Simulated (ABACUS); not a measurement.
## Electronic-structure run of Al (part 1 of 2)

The run: band-structure run of Al (Fm-3m, 1 atom in the cell). Method and program: Kohn-Sham DFT of a periodic cell, M06-L, SG15 ONCV 1.2 PBE, no spin polarisation (ABACUS 3.10.1).

The structure derives from an entry of the Crystallography Open Database.

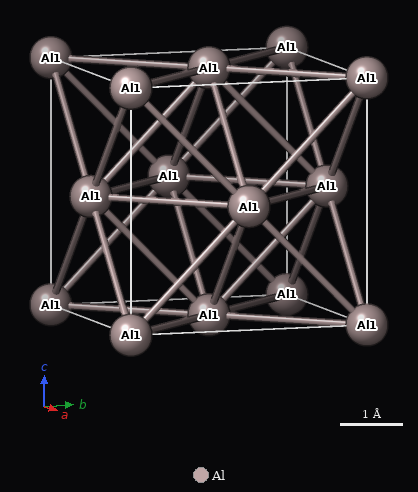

Figure 1. The structure (ball-and-stick view of the cell 4 times as large as that of the calculation, set on its symmetry axes, seen slightly off an axis; atoms are numbered from 1 in the order of the input). Near neighbours in the crystal (not all of them lie inside the picture): Al has 12 Al at 2.86 Å.

### Input file
```python
"""ABACUS run from a structure file: ASE reads it, the script writes STRU, KPT and INPUT."""
import re
import subprocess
from ase.io import read
from ase.units import Bohr

atoms = read("Al.cif")
atoms = atoms[(-atoms.numbers).argsort(kind="stable")]  # ABACUS lists atoms element by element
pseudo = {'Al': 'Al_ONCV_PBE-1.2.upf'}
orbital = {}
magmoms = None
kmesh = [7, 7, 7]
params = {
    'suffix': 'Al',
    'calculation': 'scf',
    'basis_type': 'pw',
    'pseudo_dir': './',
    'symmetry': 1,
    'dft_functional': 'MGGA_X_M06_L+MGGA_C_M06_L',
    'ecutwfc': 69,
    'pseudo_rcut': 10,
    'nspin': 1,
    'nbands': 16,
    'ks_solver': 'dav',
    'smearing_method': 'fd',
    'smearing_sigma': 0.00367493,
    'scf_thr': 1e-08,
    'scf_nmax': 100,
    'mixing_type': 'broyden',
    'mixing_beta': 0.7,
    'cal_force': 1,
    'cal_stress': 1,
    'mixing_tau': 1,
    'out_chg': 1,
    'kpar': 4,
}

symbols = atoms.get_chemical_symbols()
elements = list(dict.fromkeys(symbols))
lines = ["ATOMIC_SPECIES"] + [f"{e} {atoms.get_masses()[symbols.index(e)]:.4f} {pseudo[e]}" for e in elements]
if orbital:
    lines += ["", "NUMERICAL_ORBITAL"] + [orbital[e] for e in elements]
lines += ["", "LATTICE_CONSTANT", f"{1 / Bohr:.10f}", "", "LATTICE_VECTORS"]
lines += [" ".join(f"{x:.10f}" for x in v) for v in atoms.cell]
lines += ["", "ATOMIC_POSITIONS", "Direct"]
for e in elements:
    lines += ["", e, "0.0", str(symbols.count(e))]
    for i, p in enumerate(atoms.get_scaled_positions(wrap=False)):
        if symbols[i] == e:
            mag = "" if magmoms is None else " mag " + " ".join(str(x) for x in (magmoms[i] if isinstance(magmoms[i], list) else [magmoms[i]]))
            lines.append(" ".join(f"{x:.10f}" for x in p) + " 1 1 1" + mag)
open("STRU", "w").write("\n".join(lines) + "\n")
open("KPT", "w").write("K_POINTS\n0\nGamma\n%d %d %d 0 0 0\n" % tuple(kmesh))
open("INPUT", "w").write("INPUT_PARAMETERS\n" + "".join(f"{k:<20s}{v}\n" for k, v in params.items()))

done = subprocess.run(['mpirun', '-np', '4', 'abacus'])
if done.returncode:
    raise SystemExit(done.returncode)
log = open("OUT.Al/running_scf.log").read()
print("final energy (eV):", re.findall(r"FINAL_ETOT_IS (\S+)", log))
```

### File Al.cif
```
data_Al
_cell_length_a 2.86350669
_cell_length_b 2.86350669
_cell_length_c 2.86350669
_cell_angle_alpha 60.00000000
_cell_angle_beta 60.00000000
_cell_angle_gamma 60.00000000
_space_group_name_H-M_alt 'P1'
_space_group_name_Hall 'P 1'
_space_group_IT_number 1
loop_
_space_group_symop_operation_xyz
'x,y,z'
loop_
_atom_site_label
_atom_site_type_symbol
_atom_site_symmetry_multiplicity
_atom_site_Wyckoff_symbol
_atom_site_fract_x
_atom_site_fract_y
_atom_site_fract_z
_atom_site_occupancy
Al1 Al 1 a 0.0000000000 0.0000000000 0.0000000000 1
```

### File INPUT
```
INPUT_PARAMETERS
suffix              Al
calculation         scf
basis_type          pw
pseudo_dir          ./
symmetry            1
dft_functional      MGGA_X_M06_L+MGGA_C_M06_L
ecutwfc             69
pseudo_rcut         10
nspin               1
nbands              16
ks_solver           dav
smearing_method     fd
smearing_sigma      0.00367493
scf_thr             1e-08
scf_nmax            100
mixing_type         broyden
mixing_beta         0.7
cal_force           1
cal_stress          1
mixing_tau          1
out_chg             1
kpar                4
```

### File STRU
```
ATOMIC_SPECIES
Al 26.9815 Al_ONCV_PBE-1.2.upf

LATTICE_CONSTANT
1.8897261258

LATTICE_VECTORS
2.8635066900 0.0000000000 0.0000000000
1.4317533450 2.4798695374 0.0000000000
1.4317533450 0.8266231791 2.3380434218

ATOMIC_POSITIONS
Direct

Al
0.0
1
0.0000000000 0.0000000000 0.0000000000 1 1 1
```

### File KPT
```
K_POINTS
0
Gamma
7 7 7 0 0 0
```

Run as:
```bash
OMP_NUM_THREADS=1 python run_abacus.py > log
```

### Output
```
ABACUS v3.10.1

               Atomic-orbital Based Ab-initio Computation at UStc

 ------------------------------------------------------------------------------------

 READING GENERAL INFORMATION
                           global_out_dir = OUT.Al/
                           global_in_card = INPUT
                               pseudo_dir = ./
                              orbital_dir =
                                    DSIZE = 4
                                    GSIZE = 1

 READING UNITCELL INFORMATION
                                    ntype = 1
                  lattice constant (Bohr) = 1.88973
              lattice constant (Angstrom) = 1

 READING ATOM TYPE 1
                               atom label = Al
                      L=0, number of zeta = 1
                      L=1, number of zeta = 1
                      L=2, number of zeta = 1
             number of atom for this type = 1

                        TOTAL ATOM NUMBER = 1
DIRECT COORDINATES
    atom                   x                   y                   z     mag                  vx                  vy                  vz
taud_Al1            0.0000000000        0.0000000000        0.0000000000  0.0000        0.0000000000        0.0000000000        0.0000000000

                          Volume (Bohr^3) = 112.041
                             Volume (A^3) = 16.6027

 Lattice vectors: (Cartesian coordinate: in unit of a_0)
             +2.86351                  +0                  +0
             +1.43175            +2.47987                  +0
             +1.43175           +0.826623            +2.33804
 Reciprocal vectors: (Cartesian coordinate: in unit of 2 pi/a_0)
            +0.349222           -0.201624           -0.142569
                   -0           +0.403247           -0.142569
                   +0                  -0           +0.427708
 The esolver type has been set to : ksdft_pw

                PAO radial cut off (Bohr) = 10

 Read in pseudopotential file is Al_ONCV_PBE-1.2.upf
                     pseudopotential type = NC
          exchange-correlation functional = PBE
                 nonlocal core correction = 0
                        valence electrons = 11
                                     lmax = 1
                           number of zeta = 0
                     number of projectors = 4
                           L of projector = 0
                           L of projector = 0
                           L of projector = 1
                           L of projector = 1
 XC functional updated to : MGGA_X_M06_L+MGGA_C_M06_L
          exchange-correlation functional = MGGA_X_M06_L+MGGA_C_M06_L
     initial pseudo atomic orbital number = 0

 SETUP THE ELECTRONS NUMBER
            electron number of element Al = 11
      total electron number of element Al = 11
            AUTOSET number of electrons:  = 11
                           occupied bands = 6
                                   NBANDS = 16
                                   NLOCAL = 9

%%%%%%%%%%%%%%%%%%%%%%%%%%%%%%%%%%%%%%%%%%%%%%%%%%%%%%%%%%%%%%%%%%%%%%%%%%%%%%%%%%%%%%%%%%%%%%%%%%%%%%%%%%
 Warning: the number of valence electrons in pseudopotential > 3 for Al: [Ne] 3s2 3p1
 Pseudopotentials with additional electrons can yield (more) accurate outcomes, but may be less efficient.
 If you're confident that your chosen pseudopotential is appropriate, you can safely ignore this warning.
%%%%%%%%%%%%%%%%%%%%%%%%%%%%%%%%%%%%%%%%%%%%%%%%%%%%%%%%%%%%%%%%%%%%%%%%%%%%%%%%%%%%%%%%%%%%%%%%%%%%%%%%%%

 SETUP THE PLANE WAVE BASIS
 energy cutoff for charge/potential (unit:Ry) = 276
            fft grid for charge/potential = [ 30, 30, 30 ]
                        fft grid division = [ 1, 1, 1 ]
        big fft grid for charge/potential = [ 30, 30, 30 ]
                                     nbxx = 27000
                                     nrxx = 27000

 SETUP PLANE WAVES FOR CHARGE/POTENTIAL
                    number of plane waves = 8657
                         number of sticks = 559

 PARALLEL PW FOR CHARGE/POTENTIAL
     PROC   COLUMNS(POT)             PW
        1            559           8657
 --------------- sum -------------------
        1            559           8657
                            number of |g| = 139
                                  max |g| = 24.879
                                  min |g| = 0

----------- Double Check Mixing Parameters Begin ------------
mixing_type: broyden
mixing_beta: 0.7
mixing_gg0: 1
mixing_gg0_min: 0.1
mixing_ndim: 8
----------- Double Check Mixing Parameters End ------------

 LATTICE VECTORS: (CARTESIAN COORDINATE: IN UNIT OF A0)
             +2.86351                  +0                  +0
             +1.43175            +2.47987                  +0
             +1.43175           +0.826623            +2.33804
                       right hand lattice = 1
                                   NORM_A = 2.86351
                                   NORM_B = 2.86351
                                   NORM_C = 2.86351
                           ALPHA (DEGREE) = 60
                           BETA  (DEGREE) = 60
                           GAMMA (DEGREE) = 60

 The lattice vectors have been changed (STRU_SIMPLE.cif)

(for optimal symmetric configuration:)
                             BRAVAIS TYPE = 3
                     BRAVAIS LATTICE NAME = 03. Cubic F (face-centered)
                                    ibrav = 3
                                    IBRAV = 3
                                  BRAVAIS = FACE CENTERED CUBIC
                       LATTICE CONSTANT A = 4.04961
Original cell was already a primitive cell.
                        ROTATION MATRICES = 48
              PURE POINT GROUP OPERATIONS = 48
                   SPACE GROUP OPERATIONS = 48
                              POINT GROUP = O_h
               POINT GROUP IN SPACE GROUP = O_h

 SETUP K-POINTS
                                    nspin = 1
                   Input type of k points = Monkhorst-Pack(Gamma)
                                   nkstot = 343
                       right hand lattice = 1
(for reciprocal lattice: )
                             BRAVAIS TYPE = 2
                     BRAVAIS LATTICE NAME = 02. Cubic I (body-centered)
                                    ibrav = 2
                       right hand lattice = 1
(for k-lattice: )
                             BRAVAIS TYPE = 2
                     BRAVAIS LATTICE NAME = 02. Cubic I (body-centered)
                                    ibrav = 2
                       right hand lattice = 1
                        ROTATION MATRICES = 48
                               nkstot_ibz = 20
K-POINTS REDUCTION ACCORDING TO SYMMETRY
     IBZ    DIRECT_X    DIRECT_Y    DIRECT_Z  WEIGHT  ibz2bz
       1  0.00000000  0.00000000  0.00000000  0.0029       0
       2  0.14285714  0.14285714  0.14285714  0.0233       1
       3  0.28571429  0.28571429  0.28571429  0.0233       2
       4  0.42857143  0.42857143  0.42857143  0.0233       3
       5  0.14285714  0.14285714  0.00000000  0.0175       8
       6  0.28571429  0.14285714  0.28571429  0.0700       9
       7  0.42857143  0.28571429  0.42857143  0.0700      10
       8 -0.42857143  0.42857143  0.42857143  0.0700      11
       9  0.42857143  0.28571429  0.28571429  0.0700      12
      10  0.28571429  0.14285714  0.14285714  0.0350      13
      11  0.28571429  0.28571429  0.00000000  0.0175      16
      12  0.42857143  0.42857143  0.14285714  0.0700      17
      13 -0.28571429  0.42857143  0.42857143  0.0700      18
      14 -0.42857143  0.28571429  0.28571429  0.0350      19
      15  0.42857143  0.42857143  0.00000000  0.0175      24
      16 -0.14285714  0.42857143  0.42857143  0.0350      25
      17  0.42857143  0.28571429  0.14285714  0.0700      66
      18 -0.42857143  0.42857143  0.28571429  0.1399      67
      19 -0.42857143  0.42857143  0.14285714  0.0700      74
      20 -0.28571429  0.42857143  0.28571429  0.0700      75

                               nkstot now = 20
[... K-POINTS DIRECT COORDINATES: 20 rows ...]

           k-point number in this process = 5
       minimum distributed K point number = 5
[... stars of the k points ...]

[... K-POINTS CARTESIAN COORDINATES: 5 rows ...]

[... K-POINTS DIRECT COORDINATES: 5 rows ...]

 SETUP PLANE WAVES FOR WAVE FUNCTIONS
     energy cutoff for wavefunc (unit:Ry) = 69
              fft grid for wave functions = [ 30, 30, 30 ]
                    number of plane waves = 1363
                         number of sticks = 163

 PARALLEL PW FOR WAVE FUNCTIONS
     PROC   COLUMNS(POT)             PW
        1            163           1363
 --------------- sum -------------------
        1            163           1363

 SETUP NONLOCAL PSEUDOPOTENTIALS IN PLANE WAVE BASIS
 Al non-local projectors:
 projector 1 L=0
 projector 2 L=0
 projector 3 L=1
 projector 4 L=1
      TOTAL NUMBER OF NONLOCAL PROJECTORS = 8

 Init Non-Local PseudoPotential table :
 Init Non-Local-Pseudopotential done.

                                     npwx = 1089

 -------------------------------------------
 SELF-CONSISTENT
 -------------------------------------------
                                 init_chg = atomic

 PW ALGORITHM --------------- ION=   1  ELEC=   1--------------------------------
 Notice: Threshold on eigenvalues was too large.
 hsover_error=0.11 > DRHO=0.0283536
 Origin diag ethr = 0.01
 New diag ethr = 0.00025776

 Density error is 0.0268033216132
                          Error Threshold = 0.000257759948885
----------------------------------------------------------
     Energy           Rydberg                 eV
```
